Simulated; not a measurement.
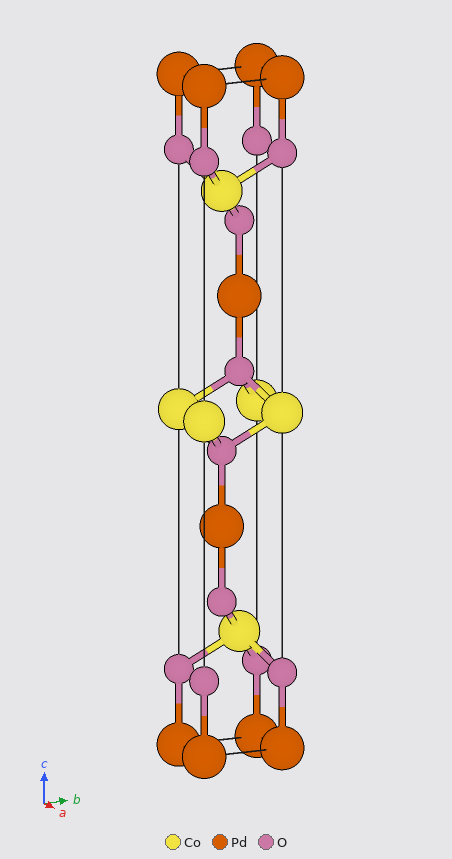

Ball-and-stick drawing of the structure, looking slightly off an axis. The frame is the conventional unit cell; atoms at its boundary are shown with their periodic copies.

The cell is given by a = 2.82 Å, b = 2.82 Å, c = 17.65 Å, α = 90.00°, β = 90.00°, γ = 120.00°.

Bond cut-offs: Co–O up to 2.38 Å, O–Pd up to 2.50 Å (cut-off distances).

> Count the atoms and give the formula.

CoPdO2. The cell holds 3 Co, 3 Pd, 6 O, counting shared atoms by their share.

> Which of the Bravais lattices applies?

Rhombohedral (trigonal R) lattice; the crystal system is trigonal.

> Which known structure type is this?

Delafossite (3R) type.

> What are the neighbours of O?

Each O has three Co and one Pd in a distorted tetrahedral arrangement (about 1.9 Å to Co, 2.0 Å to Pd).

> To which atoms is each Pd bonded?

Each Pd has two O in a linear arrangement at about 2.0 Å. Some metal-metal contacts may not be counted.

> Does the bonding give isolated units, chains, sheets or a framework?

The bonds build a three-dimensional framework.

Origin of the cell: a structure based on an entry of the Crystallography Open Database. The geometry comes from a coarse first relaxation with the program, DFT PBEsol, scalar-relativistic, plane waves, PAW.

A run of the PBEsol cell relaxation behind this (4 atoms in its input) took 19 s (wall time) on one thread of AMD EPYC 9R45 (Zen 5), with a peak memory of 0.55 GiB. The command was `dft run input.yaml --threads 1 --pin off --max-ram 2560MiB --backend cpu --events-out ev --progress --plain --runs-dir out`. The host was shared, so the time is rough. The program was a development build.
